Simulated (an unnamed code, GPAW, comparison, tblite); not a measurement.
System: SnS (orthorhombic layered), space group Pnma (No. 62).

Method: density functional and related methods for the ideal system with static nuclei, beside a published experiment (unnamed code).

```json
{"setting": "method", "value": "PBE"}
{"setting": "wave cutoff", "value": "420 eV"}
{"setting": "k mesh", "value": "4x8x6"}
```

The measurement: powder XRD, Rietveld refinement; powder.

Describe the result: the comparison of calculated and measured values of the lattice constant. The cases: a; b; c.

The mean deviation, computed less measured, is 0.13 Å and the mean absolute deviation 0.13 Å; every computed value is too high. The largest miss is that of a: 11.44 computed against 11.21 Å measured. The values, computed (measured): a 11.44 (11.21); b 4.02 (3.99); c 4.45 (4.32).

| value | computed lattice constant (Å) | measured |
| --- | --- | --- |
| a | 11.44 | 11.21 |
| b | 4.02 | 3.99 |
| c | 4.45 | 4.32 |

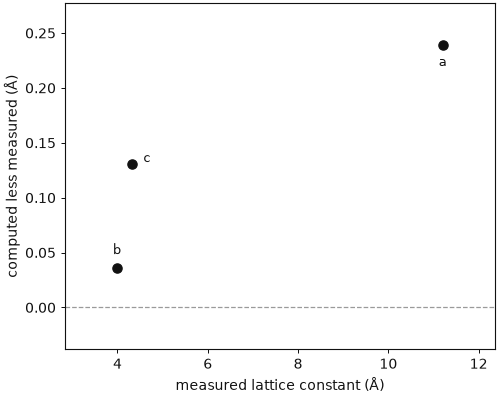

The deviations are plotted against the measured values.

Notes kept with the whole set of runs made for this paper; some concern runs or levels that aren't shown here:
- values of PBEsol for dielectric response are left out as unreliable at these settings
- Levels with a program named in square brackets are cheap methods (force fields, semi-empirical and tight-binding models, small bases), run as shipped; force fields were fitted by their makers to measured properties of such substances, so their agreement is no prediction.
- The r2SCAN run 'dielectric' ended as timeout.
- The G0W0 gaps come from finite sums over empty bands, soft PAW datasets and a coarse mesh; such runs are often more than 5 % from the converged G0W0 value.
- Functionals with unscreened exact exchange ran on a coarse mesh, on which their gaps converge slowly.
- Levels not marked +SOC leave out spin-orbit coupling, which matters for the bands of elements this heavy.
- Finished on this crystal but giving none of the quantities compared: G0W0 on PBE, PBEsol+SOC.
- A G0W0 on PBE run 'gw' ended as timeout; a repeat with other settings finished and is the one used.
- A PBE+SOC run 'band edges over the zone' ended as timeout; a repeat with other settings finished and is the one used.

Timing: PBE band structure in the unnamed code, 4.5 s on 8 threads; r2SCAN single point in the unnamed code, 4.8 s on 8 threads; r2SCAN relaxation in the unnamed code, 26 s on 8 threads; PBEsol cell relaxation in the unnamed code, 30 s on 4 threads; PBE cell relaxation in the unnamed code, 50 s on 4 threads; PBE+D3(BJ) cell relaxation in the unnamed code, 65 s on 4 threads. The times give a sense of scale, and aren't a controlled comparison. The hosts were shared, and the unnamed code was a development build.
